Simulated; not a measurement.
Start from this file.

```
CELL_PARAMETERS angstrom
2.88657 0.00000 0.00000
0.00000 2.88657 0.00000
0.00000 0.00000 3.43667
ATOMIC_POSITIONS crystal
Ti 0.50000 0.50000 0.50000
Rh 0.00000 0.00000 0.00000
```

### Describe what this structure looks like.

The solid is TiRh. The structure has P4/mmm (No. 123) symmetry and a primitive tetragonal lattice. Cell content 1 Ti, 1 Rh; Z = 1. Each Ti is bonded to eight Rh and four Ti in a distorted cuboctahedral arrangement (2.67 Å to Rh, 2.89 Å to Ti). Around each Rh lie eight Ti and four Rh in a distorted cuboctahedral arrangement (2.67 Å to Ti, 2.89 Å to Rh). Not all metal-metal contacts are counted. The bonds build a three-dimensional framework.

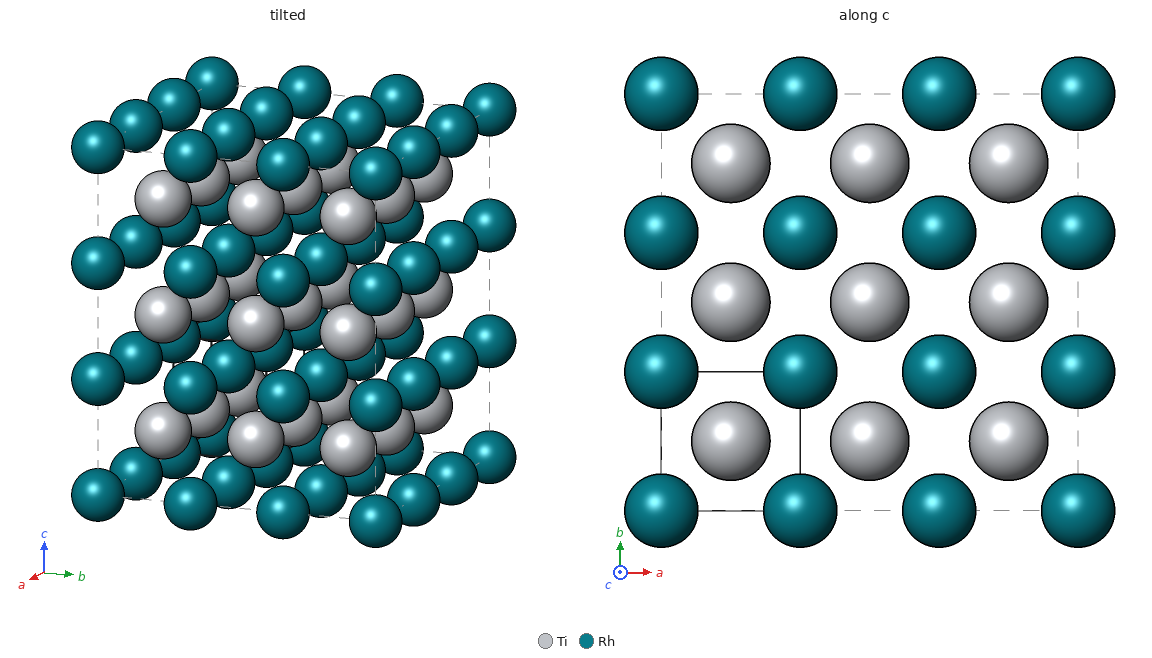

The figure gives a spheres-only picture of the atoms, viewed slightly off an axis and along the c axis. The solid frame is a single conventional unit cell within a 3×3×3 block.

Origin of the cell: a structure listed in the Materials Project. It was relaxed with DFT PBEsol, scalar-relativistic, plane waves, PAW under a constraint or pressure on the cell, so some stress remains.

Time and hardware: the PBEsol cell relaxation behind this (2 atoms in its input) took 49 s of wall time on one thread (processor not recorded). The program was a development build.
